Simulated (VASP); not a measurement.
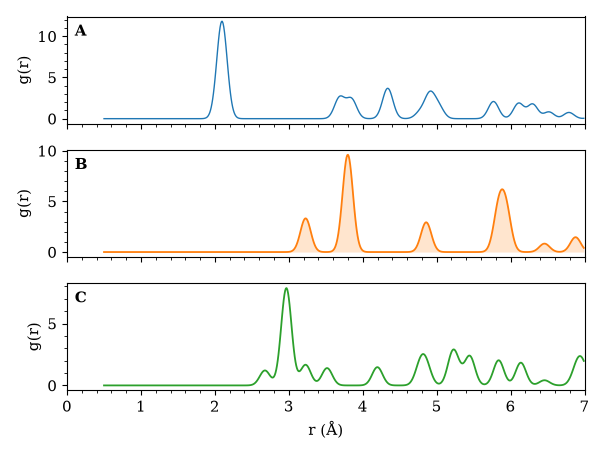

Calculated partial radial distribution functions of HfO2, each distance broadened by a Gaussian of σ = 0.07 Å. Structure used: the geometry relaxed with VASP Kohn-Sham DFT of a periodic cell, BEEF-vdW, VASP PAW PBE potentials, recommended in VASP 6.6.1.

```cif
data_structure
_symmetry_space_group_name_H-M 'P4_2/mnm'
_symmetry_Int_Tables_number 136
_cell_length_a 4.8644
_cell_length_b 4.8644
_cell_length_c 3.2310
_cell_angle_alpha 90.000
_cell_angle_beta 90.000
_cell_angle_gamma 90.000
_cell_volume 76.45
loop_
_atom_site_label
_atom_site_type_symbol
_atom_site_symmetry_multiplicity
_atom_site_Wyckoff_symbol
_atom_site_fract_x
_atom_site_fract_y
_atom_site_fract_z
_atom_site_occupancy
Hf1 Hf 2 b 0.00000 0.00000 0.50000 1
O1 O 4 f 0.30521 0.69479 0.50000 1
```

> The panels are unlabelled. Name the pair for each.

panel A is Hf–O (first distance 2.10 Å); panel B is Hf–Hf (first distance 3.23 Å); panel C is O–O (first distance 2.68 Å).

> Tabulate the first and second shells, merging distances less than 0.12 Å apart and averaging over sites.

| pair | first shell (Å) | neighbours in it | second shell (Å) | neighbours in the second |
| --- | --- | --- | --- | --- |
| Hf–O | 2.10 | 6 O per Hf | 3.69 | 4 |
| Hf–Hf | 3.23 | 2 Hf per Hf | 3.80 | 8 |
| O–O | 2.68 | 1 O per O | 2.97 | 8 |

The BEEF-vdW cell relaxation behind this (6 atoms in its input) took 9.2 min (wall time) on one MPI rank of AMD EPYC 9R14 (Zen 4). Command: `mpirun -np 1 vasp_std > vasp.out`. The host was shared with other jobs, which can slow a run.
